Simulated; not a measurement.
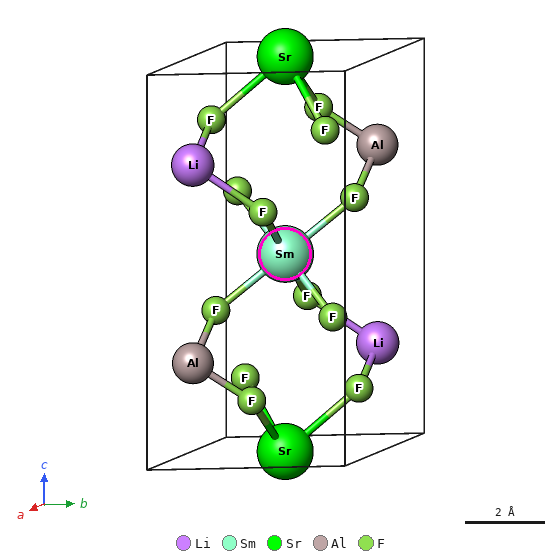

View slightly off an axis, drawn as a ball-and-stick model. The supercell is outlined; an atom on or near a face, edge or corner is repeated at each equivalent position. The host is SrLiAlF₆, in a cell of 18 sites, and the cell carries a charge of +1. A ring marks the defect's site.

Where does the cell differ from the host, and how?

Answer. Samarium on a strontium site (a substitutional impurity). It is bonded to six F in an octahedral arrangement at about 2.3 Å.

The atoms were relaxed in the host's cell with DFT PBEsol+U, scalar-relativistic, plane waves, PAW.

The PBEsol+U relaxation behind this (18 atoms in its input) needed 50 s of wall time on 8 threads of AMD EPYC 9R45 (Zen 5), with a peak memory of 1.3 GiB. The machine was shared, and the program was a development build.
